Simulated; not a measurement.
## Geometry relaxation, with input and output: In$_{2}$Cu$_{2}$S$_{4}$N (part 1 of 3)

- system: In$_{2}$Cu$_{2}$S$_{4}$N (slab, 18 atoms in the cell)
- method: DFT PBE+D3(BJ), scalar-relativistic, plane waves, PAW, no spin polarisation

The structure derives from an entry of the Crystallography Open Database. The input holds or restrains some coordinates. Forces given for the steps count only the free coordinates. It belongs to a series of runs on one base structure; here: 1 N2 a cell, tilted, over a bridge S-In site. Figures and captions count atoms from 1; the log counts them from 0 in places.

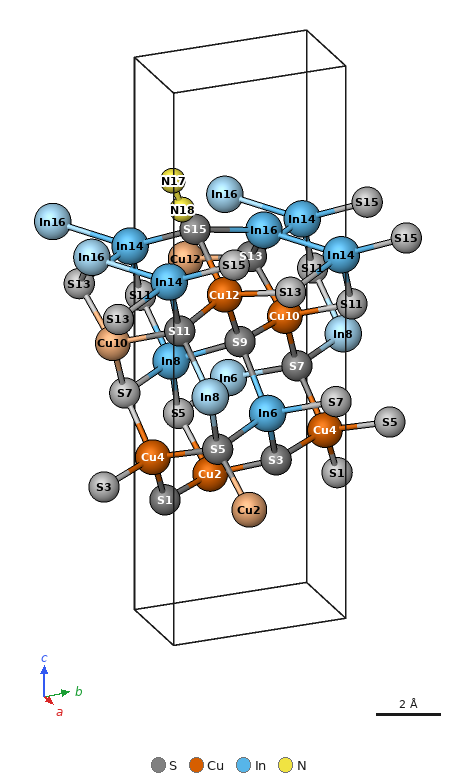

**Figure 1.** The input geometry (ball-and-stick view of the cell of the calculation, with the vacuum cut short, seen slightly off an axis; neighbours outside the cell are drawn fainter; atoms are numbered from 1 in the order of the input). An atom can appear more than once, as a periodic image.

## Summary

| quantity | value |
| --- | --- |
| outcome | converged under the restraints of the input |
| electrons treated | 186 |
| free energy | −56884.7145 eV |
| work function, top face | 4.06 eV |
| work function, bottom face | 5.94 eV |
| Fermi energy | −0.187 eV |
| gap on the k-point mesh | none (metallic) |
| final volume | 957.80 Å³ |
| work function (upper face) | 4.06 eV |
| largest force (length of the vector) at the end, held atoms and coordinates included | 1.735 eV/Å |
| hardware | 4 threads of Arm Neoverse V1, 24 GiB of memory available, shared host |
| wall time | 22 min (CPU time 88 min) |
| peak memory | 2.5 GiB |

## The input
```yaml
crystal:
  lattice:
    - [5.5048966332, 0.0, 0.0]
    - [-2.7524483166, 6.1929997245, 0.0]
    - [0.0, 0.0, 28.0945980722]
  atoms:
    - { symbol: S, position: [0.3040618589, 0.1081237177, 0.2847522495] }
    - { symbol: Cu, position: [0.1975314375, 0.3950628751, 0.3011642349] }
    - { symbol: S, position: [0.5657248379, 0.6944457345, 0.3231049295] }
    - { symbol: Cu, position: [0.4969142969, 0.9938285939, 0.3450456241] }
    - { symbol: S, position: [0.8903838756, 0.2807677512, 0.3614576095] }
    - { symbol: In, position: [0.7962971563, 0.5925943126, 0.3889270132] }
    - { symbol: S, position: [0.2274866154, 0.891977172, 0.4108677078] }
    - { symbol: In, position: [0.0956800157, 0.1913600314, 0.4328084024] }
    - { symbol: S, position: [0.5031754925, 0.4985098135, 0.462143057] }
    - { symbol: Cu, position: [0.3879077336, 0.785809181, 0.4777810821] }
    - { symbol: S, position: [0.7604501432, 0.0898556606, 0.4976048302] }
    - { symbol: Cu, position: [0.6647430192, 0.3734929378, 0.5265480868] }
    - { symbol: S, position: [0.0746923835, 0.6623191868, 0.5371205445] }
    - { symbol: In, position: [0.9774953537, 0.9799863842, 0.5662309384] }
    - { symbol: S, position: [0.404865315, 0.2599305169, 0.5942669683] }
    - { symbol: In, position: [0.4610455303, 0.6476463828, 0.5835320633] }
    - { symbol: "N", position: [0.7090827503, 0.0608147657, 0.6687901914] }
    - { symbol: "N", position: [0.6911803343, 0.1199584506, 0.6330644623] }
basis:
  ecutwfc: 420
kpoints:
  mp_grid: { grid: [4, 3, 1] }
hamiltonian:
  xc: pbe
  dispersion: d3bj
scf:
  occupations: { method: gaussian, width: 0.1 }
output:
  forces: true
  eigenvalues: true
relax:
  adjacent_minimum: "off"
  f_tol: 0.04
  max_steps: 100
  constraints: [{ sites: [0, 1, 2, 3, 4, 5, 6, 7] }]
efield:
  axis: 3
  dipole_correction: true
  ramp_width: 0.04
```

Launch command:
```bash
dft run input.yaml --threads 4 --pin off --max-ram 10240MiB --backend cpu --events-out ev --progress --plain --runs-dir out
```

## Output
```
Engine: dft, aarch64-unknown-linux-gnu
Pseudopotentials: kind: paw
Pseudopotential: S, paw, valence charge 6, recommended cutoff 420 eV (normal), S.paw
Pseudopotential: Cu, paw, valence charge 19, recommended cutoff 420 eV (normal), Cu.paw
Pseudopotential: In, paw, valence charge 13, recommended cutoff 420 eV (normal), In.paw
Pseudopotential: N, paw, valence charge 5, recommended cutoff 420 eV (normal), N.paw
Functional definition: PBE
  parameter kappa = 0.804
  parameter beta = 0.06672455060314922
  exchange = pbe_x(kappa = kappa, mu = beta*pi^2/3)
  correlation = pbe_c(beta = beta)
Crystal: 18 atoms, lattice volume = 957.796 Å³
Basis set: ecut = 420 eV, 18737 PW (Γ), exchange–correlation on 80×96×384 points (8 copies of the dense FFT grid, shifted against one another)
Bands: 112, of which v1, the nominal top of the filled ones, is band 93 counted from 1 (92 counted from 0)
Symmetry: 1 space group operations
Space group: P1 (ITA 1), of the structure as read, at distance tolerance 9.9e-5 Å
k-points: 7 of 12 (time reversal used)
Non-local potential: S, projectors of the file, l = 0: 2, l = 1: 2, l = 2: 2
Non-local potential: Cu, projectors of the file, l = 0: 3, l = 1: 2, l = 2: 3, l = 3: 1
Non-local potential: In, projectors of the file, l = 0: 2, l = 1: 2, l = 2: 2, l = 3: 2
Non-local potential: N, projectors of the file, l = 0: 2, l = 1: 2, l = 2: 1
PAW form: soft (Blöchl's): semilocal exchange-correlation on the pseudo side does not see the compensation charge
PAW one-centre angular grid: S, 110 points (default); XC on 64 Gauss nodes
PAW one-centre angular grid: Cu, 590 points (default); XC on 64 Gauss nodes
PAW one-centre angular grid: In, 590 points (default); XC on 64 Gauss nodes
PAW one-centre angular grid: N, 110 points (default); XC on 64 Gauss nodes
Initial density: superposition of atomic densities (neutral atoms: chi_scale 0, normalization atom), corrected by the library's trained network
Initial wavefunctions: pseudopotential atomic-orbital guess
Functional: x = pbe(κ = 0.804, μ = 0.2195149727645171), c = pbe(β = 0.06672455060314922)
SCF iter   1: F=—  HF=-56883.852739 eV  |F-HF|=—  |Δ(HF+E_count)|=         —  Δρ=3.33e-3  dr2=2.23e-1  ethr=1.77e-3  p=0.179 e·Å  D=3.38e-2 V/Å  ΔV_dip=-0.95 eV  dr2_dipole=2.52e-2  V_vac-E_F(+/−)=5.00/5.95 eV  ⟨swp⟩=7.0  Hψ=3400  notcnv=0  defer=26
efield: sawtooth ramp at fractional position 0.9568 (placed from the atoms, in the widest stretch of the axis that holds none; the zero of the levels goes with the place), width 0.0400; the density the first Hamiltonian is built on has a dipole p = 0.179 e·Å; the dipole correction subtracts the counter field D = 3.38e-2 V/Å, which shifts the + side's vacuum level by -0.95 eV against the − side's; the planar-averaged density in the ramp window peaks in size at 4.2e-6 e/Å³
preconditioner: auto → LDOS  [metal: Δε(μ)=0.030 eV  Ē_g=10.845 eV  σ=0.100 eV  W_gap=0.17  n_scr=146 (ndim 8)  ℏωp=14.9 eV  f_vac=0.588  D(μ)=10.06/eV (n_scr^D=50)  β→1.0]
SCF iter   2: F=—  HF=-56883.975515 eV  |F-HF|=—  |Δ(HF+E_count)|=   1.23e-1  Δρ=6.15e-3  dr2=9.31e-1  ethr=1.20e-4  p=0.459 e·Å  D=8.67e-2 V/Å  ΔV_dip=-2.44 eV  dr2_dipole=1.22e-1  V_vac-E_F(+/−)=3.50/5.94 eV  ⟨swp⟩=3.0  Hψ=1839  notcnv=0  defer=89
SCF iter   3: F=—  HF=-56883.829731 eV  |F-HF|=—  |Δ(HF+E_count)|=   1.46e-1  Δρ=2.38e-3  dr2=8.21e-2  ethr=1.20e-4  p=0.277 e·Å  D=5.23e-2 V/Å  ΔV_dip=-1.47 eV  dr2_dipole=5.76e-3  V_vac-E_F(+/−)=4.47/5.94 eV  ⟨swp⟩=3.0  Hψ=1507  notcnv=0  defer=75
SCF iter   4: F=—  HF=-56883.818143 eV  |F-HF|=—  |Δ(HF+E_count)|=   1.16e-2  Δρ=1.04e-3  dr2=1.38e-2  ethr=4.42e-5  p=0.301 e·Å  D=5.69e-2 V/Å  ΔV_dip=-1.60 eV  dr2_dipole=1.77e-4  V_vac-E_F(+/−)=4.34/5.94 eV  ⟨swp⟩=2.0  Hψ=1483  notcnv=0  defer=71
SCF iter   5: F=—  HF=-56883.815934 eV  |F-HF|=—  |Δ(HF+E_count)|=   2.21e-3  Δρ=3.91e-4  dr2=2.36e-3  ethr=7.44e-6  p=0.304 e·Å  D=5.74e-2 V/Å  ΔV_dip=-1.61 eV  dr2_dipole=4.96e-5  V_vac-E_F(+/−)=4.33/5.94 eV  ⟨swp⟩=2.0  Hψ=1177  notcnv=0  defer=71
SCF iter   6: F=—  HF=-56883.815831 eV  |F-HF|=—  |Δ(HF+E_count)|=   1.03e-4  Δρ=2.47e-4  dr2=1.09e-3  ethr=1.27e-6  p=0.306 e·Å  D=5.79e-2 V/Å  ΔV_dip=-1.63 eV  dr2_dipole=2.80e-5  V_vac-E_F(+/−)=4.31/5.94 eV  ⟨swp⟩=2.0  Hψ=1176  notcnv=0  defer=71
SCF iter   7: F=—  HF=-56883.815888 eV  |F-HF|=—  |Δ(HF+E_count)|=   5.74e-5  Δρ=1.97e-4  dr2=6.41e-4  ethr=5.85e-7  p=0.307 e·Å  D=5.79e-2 V/Å  ΔV_dip=-1.63 eV  dr2_dipole=1.33e-5  V_vac-E_F(+/−)=4.31/5.94 eV  ⟨swp⟩=1.0  Hψ=721  notcnv=0  defer=74
SCF iter   8: F=—  HF=-56883.815911 eV  |F-HF|=—  |Δ(HF+E_count)|=   2.23e-5  Δρ=1.35e-4  dr2=2.74e-4  ethr=3.45e-7  p=0.306 e·Å  D=5.78e-2 V/Å  ΔV_dip=-1.63 eV  dr2_dipole=1.02e-5  V_vac-E_F(+/−)=4.31/5.94 eV  ⟨swp⟩=2.0  Hψ=777  notcnv=0  defer=74
SCF iter   9: F=—  HF=-56883.815925 eV  |F-HF|=—  |Δ(HF+E_count)|=   1.39e-5  Δρ=6.92e-5  dr2=5.73e-5  ethr=1.47e-7  p=0.306 e·Å  D=5.78e-2 V/Å  ΔV_dip=-1.62 eV  dr2_dipole=6.27e-6  V_vac-E_F(+/−)=4.32/5.94 eV  ⟨swp⟩=2.0  Hψ=855  notcnv=0  defer=74
SCF iter  10: F=-56883.815942 eV  HF=-56883.815936 eV  |F-HF|=5.21e-6  |Δ(HF+E_count)|=   1.17e-5  Δρ=4.36e-5  dr2=1.86e-5  ethr=2.15e-8  p=0.306 e·Å  D=5.78e-2 V/Å  ΔV_dip=-1.63 eV  dr2_dipole=5.32e-7  V_vac-E_F(+/−)=4.31/5.94 eV  ⟨swp⟩=15.4  Hψ=3819  notcnv=0
SCF 1 converged in 10 iterations: F = -56883.815942 eV  dr2 = 1.86e-5
  greatest PAW one-centre occupation: 1.000 electrons in one spin orbital (limit 2), on the Cu atom at site 11 (counted from 0), in its partial waves of l = 0
relax step   1: F+E_penalty+E_count = -56883.81594155 eV  Δ(F+E_penalty+E_count) = +0.000e0 eV  max|allowed force component| = 1.888e0 eV/Å  Δτ_max = 0.0000 Å  (10 SCF iters, dr2 threshold 4.00e-5 eV, accepted)
Initial density: handed on by an earlier stage of this run
Initial wavefunctions: those handed on with the density
iter 1 solved again at ethr=2.56e-4 eV; its pass at ethr=3.10e-3 eV (dr2=4.76e-1 eV) is discarded
SCF iter   1: F=—  HF=-56884.286345 eV  |F-HF|=—  |Δ(HF+E_count)|=         —  Δρ=1.26e-2  dr2=4.79e-1  ethr=2.56e-4  p=0.306 e·Å  D=5.78e-2 V/Å  ΔV_dip=-1.63 eV  dr2_dipole=1.41e-3  V_vac-E_F(+/−)=4.31/5.94 eV  ⟨swp⟩=1.7  Hψ=2938  notcnv=0  defer=75
efield: sawtooth ramp at fractional position 0.9568 (handed on by an earlier solve), width 0.0400; the density the first Hamiltonian is built on has a dipole p = 0.306 e·Å; the dipole correction subtracts the counter field D = 5.78e-2 V/Å, which shifts the + side's vacuum level by -1.63 eV against the − side's; the planar-averaged density in the ramp window peaks in size at 3.1e-6 e/Å³
preconditioner: auto → LDOS  [metal: Δε(μ)=0.023 eV  Ē_g=10.745 eV  σ=0.100 eV  W_gap=0.13  n_scr=146 (ndim 8)  ℏωp=14.9 eV  f_vac=0.588  D(μ)=10.51/eV (n_scr^D=50)  β→1.0]
SCF iter   2: F=—  HF=-56884.412962 eV  |F-HF|=—  |Δ(HF+E_count)|=   1.27e-1  Δρ=9.59e-3  dr2=9.65e-1  ethr=2.56e-4  p=0.225 e·Å  D=4.26e-2 V/Å  ΔV_dip=-1.20 eV  dr2_dipole=1.24e-2  V_vac-E_F(+/−)=4.74/5.94 eV  ⟨swp⟩=3.3  Hψ=1701  notcnv=0  defer=75
SCF iter   3: F=—  HF=-56884.296585 eV  |F-HF|=—  |Δ(HF+E_count)|=   1.16e-1  Δρ=6.73e-3  dr2=5.29e-1  ethr=2.56e-4  p=0.323 e·Å  D=6.10e-2 V/Å  ΔV_dip=-1.71 eV  dr2_dipole=7.79e-3  V_vac-E_F(+/−)=4.23/5.94 eV  ⟨swp⟩=3.0  Hψ=1608  notcnv=0  defer=82
SCF iter   4: F=—  HF=-56884.212646 eV  |F-HF|=—  |Δ(HF+E_count)|=   8.39e-2  Δρ=2.05e-3  dr2=4.68e-2  ethr=2.56e-4  p=0.293 e·Å  D=5.53e-2 V/Å  ΔV_dip=-1.55 eV  dr2_dipole=3.65e-4  V_vac-E_F(+/−)=4.39/5.94 eV  ⟨swp⟩=2.0  Hψ=1280  notcnv=0  defer=82
SCF iter   5: F=—  HF=-56884.204462 eV  |F-HF|=—  |Δ(HF+E_count)|=   8.18e-3  Δρ=4.67e-4  dr2=2.53e-3  ethr=2.52e-5  p=0.290 e·Å  D=5.48e-2 V/Å  ΔV_dip=-1.54 eV  dr2_dipole=7.18e-5  V_vac-E_F(+/−)=4.40/5.94 eV  ⟨swp⟩=2.0  Hψ=1125  notcnv=0  defer=81
SCF iter   6: F=—  HF=-56884.204051 eV  |F-HF|=—  |Δ(HF+E_count)|=   4.11e-4  Δρ=8.53e-5  dr2=5.75e-5  ethr=1.36e-6  p=0.286 e·Å  D=5.40e-2 V/Å  ΔV_dip=-1.52 eV  dr2_dipole=1.22e-6  V_vac-E_F(+/−)=4.42/5.94 eV  ⟨swp⟩=2.0  Hψ=1201  notcnv=0  defer=81
SCF iter   7: F=-56884.204050 eV  HF=-56884.204048 eV  |F-HF|=1.69e-6  |Δ(HF+E_count)|=   2.22e-6  Δρ=2.96e-5  dr2=6.12e-6  ethr=3.09e-8  p=0.286 e·Å  D=5.40e-2 V/Å  ΔV_dip=-1.52 eV  dr2_dipole=8.12e-8  V_vac-E_F(+/−)=4.42/5.94 eV  ⟨swp⟩=15.1  Hψ=3538  notcnv=0
SCF 2 converged in 7 iterations: F = -56884.204050 eV  dr2 = 6.12e-6
relax step   2: F+E_penalty+E_count = -56884.20405016 eV  Δ(F+E_penalty+E_count) = -3.881e-1 eV  max|allowed force component| = 4.026e0 eV/Å  Δτ_max = 0.1992 Å  (7 SCF iters, dr2 threshold 1.00e-4 eV, accepted)
[... from here on the SCF iterations and repeated set-up lines of each step are left out, up to the last step ...]
SCF 3 converged in 7 iterations: F = -56884.408719 eV  dr2 = 6.74e-6
relax step   3: F+E_penalty+E_count = -56884.40871935 eV  Δ(F+E_penalty+E_count) = -2.047e-1 eV  max|allowed force component| = 2.285e0 eV/Å  Δτ_max = 0.1947 Å  (7 SCF iters, dr2 threshold 1.00e-4 eV, accepted)
SCF 4 converged in 7 iterations: F = -56884.517873 eV  dr2 = 6.36e-6
relax step   4: F+E_penalty+E_count = -56884.51787344 eV  Δ(F+E_penalty+E_count) = -1.092e-1 eV  max|allowed force component| = 2.464e-1 eV/Å  Δτ_max = 0.1949 Å  (7 SCF iters, dr2 threshold 1.00e-4 eV, accepted)
SCF 5 converged in 8 iterations: F = -56884.578198 eV  dr2 = 9.79e-7
relax step   5: F+E_penalty+E_count = -56884.57819770 eV  Δ(F+E_penalty+E_count) = -6.032e-2 eV  max|allowed force component| = 4.417e-1 eV/Å  Δτ_max = 0.1947 Å  (8 SCF iters, dr2 threshold 3.80e-6 eV, accepted)
SCF 6 converged in 8 iterations: F = -56884.619354 eV  dr2 = 1.27e-6
relax step   6: F+E_penalty+E_count = -56884.61935387 eV  Δ(F+E_penalty+E_count) = -4.116e-2 eV  max|allowed force component| = 2.372e-1 eV/Å  Δτ_max = 0.2000 Å  (8 SCF iters, dr2 threshold 1.22e-5 eV, accepted)
SCF 7 converged in 7 iterations: F = -56884.646247 eV  dr2 = 2.24e-6
relax step   7: F+E_penalty+E_count = -56884.64624683 eV  Δ(F+E_penalty+E_count) = -2.689e-2 eV  max|allowed force component| = 1.097e-1 eV/Å  Δτ_max = 0.2000 Å  (7 SCF iters, dr2 threshold 1.62e-5 eV, accepted)
SCF 8 converged in 8 iterations: F = -56884.650155 eV  dr2 = 1.11e-6
relax step   8: F+E_penalty+E_count = -56884.65015495 eV  Δ(F+E_penalty+E_count) = -3.908e-3 eV  max|allowed force component| = 1.250e0 eV/Å  Δτ_max = 0.1927 Å  (8 SCF iters, dr2 threshold 2.57e-6 eV, accepted)
SCF 9 converged in 6 iterations: F = -56884.664611 eV  dr2 = 2.53e-5
relax step   9: F+E_penalty+E_count = -56884.66461066 eV  Δ(F+E_penalty+E_count) = -1.446e-2 eV  max|allowed force component| = 4.670e-2 eV/Å  Δτ_max = 0.1582 Å  (6 SCF iters, dr2 threshold 1.00e-4 eV, accepted)
SCF 10 converged in 9 iterations: F = -56884.664639 eV  dr2 = 2.32e-9
relax step  10: F+E_penalty+E_count = -56884.66463855 eV  Δ(F+E_penalty+E_count) = -2.789e-5 eV  max|allowed force component| = 4.716e-2 eV/Å  Δτ_max = 0.0000 Å  (9 SCF iters, accepted)
SCF 11 converged in 11 iterations: F = -56884.662068 eV  dr2 = 7.33e-8
relax step  11: F+E_penalty+E_count = -56884.66206823 eV  Δ(F+E_penalty+E_count) = +2.570e-3 eV  max|allowed force component| = 1.068e-1 eV/Å  Δτ_max = 0.0727 Å  (11 SCF iters, rejected (line search))
SCF 12 converged in 10 iterations: F = -56884.666150 eV  dr2 = 9.27e-8
relax step  12: F+E_penalty+E_count = -56884.66615037 eV  Δ(F+E_penalty+E_count) = -1.512e-3 eV  max|allowed force component| = 2.993e-2 eV/Å  Δτ_max = 0.0353 Å  (10 SCF iters, accepted)
SCF 13 converged in 8 iterations: F = -56884.667547 eV  dr2 = 4.17e-8
relax step  13: F+E_penalty+E_count = -56884.66754676 eV  Δ(F+E_penalty+E_count) = -1.396e-3 eV  max|allowed force component| = 1.351e-2 eV/Å  Δτ_max = 0.0945 Å  (8 SCF iters, accepted)
SCF 14 converged in 10 iterations: F = -56884.668390 eV  dr2 = 1.59e-8
relax step  14: F+E_penalty+E_count = -56884.66839034 eV  Δ(F+E_penalty+E_count) = -8.436e-4 eV  max|allowed force component| = 3.704e-1 eV/Å  Δτ_max = 0.1463 Å  (10 SCF iters, accepted)
SCF 15 converged in 6 iterations: F = -56884.658210 eV  dr2 = 1.89e-5
relax step  15: F+E_penalty+E_count = -56884.65820990 eV  Δ(F+E_penalty+E_count) = +1.018e-2 eV  max|allowed force component| = 1.301e0 eV/Å  Δτ_max = 0.1850 Å  (6 SCF iters, dr2 threshold 2.79e-5 eV, rejected (line search))
SCF 16 converged in 8 iterations: F = -56884.670977 eV  dr2 = 7.14e-8
relax step  16: F+E_penalty+E_count = -56884.67097655 eV  Δ(F+E_penalty+E_count) = -2.586e-3 eV  max|allowed force component| = 1.453e-1 eV/Å  Δτ_max = 0.0925 Å  (8 SCF iters, accepted)
SCF 17 converged in 8 iterations: F = -56884.672641 eV  dr2 = 3.87e-8
relax step  17: F+E_penalty+E_count = -56884.67264103 eV  Δ(F+E_penalty+E_count) = -1.664e-3 eV  max|allowed force component| = 3.797e-1 eV/Å  Δτ_max = 0.0987 Å  (8 SCF iters, dr2 threshold 3.25e-6 eV, accepted)
SCF 18 converged in 7 iterations: F = -56884.663508 eV  dr2 = 1.50e-6
```
